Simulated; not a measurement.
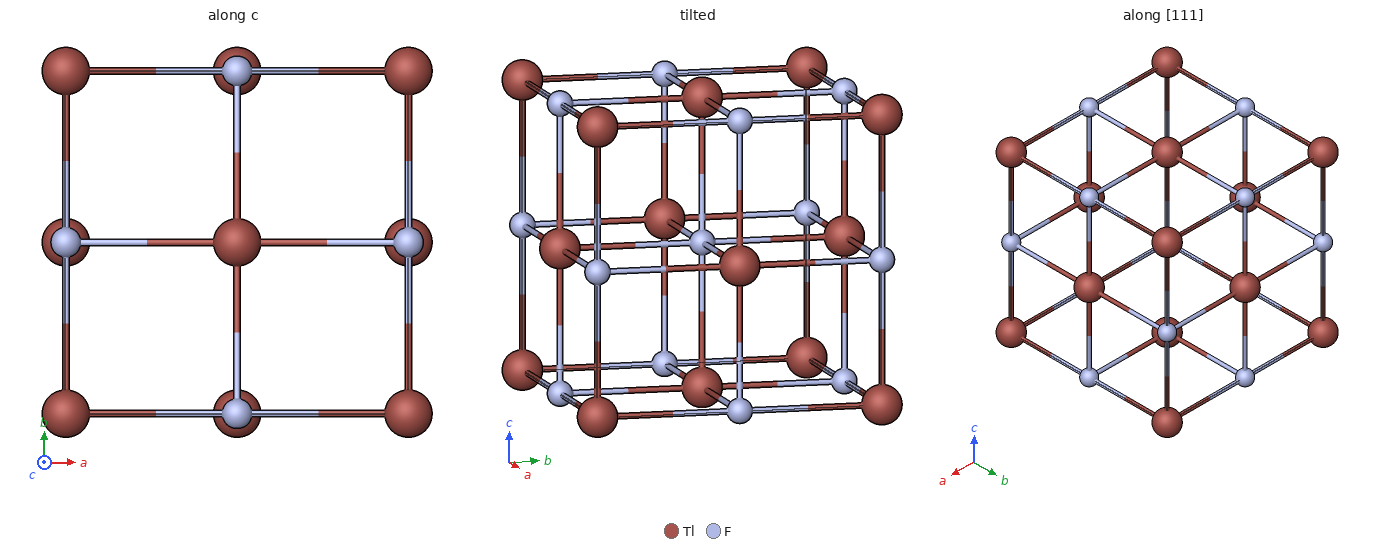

Ball-and-stick representation of a periodic structure, projected along the c axis, slightly off an axis and along [111]. The conventional unit cell is outlined; an atom on or near a face, edge or corner is repeated at each equivalent position.

Cell constants: a = 5.513 Å, b = 5.513 Å, c = 5.513 Å, α = 90.00°, β = 90.00°, γ = 90.00°.

**Work out the formula from the picture.**

TlF. The cell holds 4 Tl, 4 F, counting shared atoms by their share.

**State the lattice type.**

Face-centred cubic.

**What structure family is shown?**

Rock salt (NaCl type).

**Describe the connectivity.**

The bonds build a three-dimensional framework.

It goes back to a structure as deposited in the Crystallography Open Database. Earlier steps of the study may have refined or changed the cell and positions. It went into a calculation with the program.

Run time: the run behind this (2 atoms in its input) took 31 s (wall time) on 2 threads of Intel Xeon 6975P-C (Granite Rapids), with a peak memory of 0.69 GiB. The host was shared with other jobs. The program was a development build.
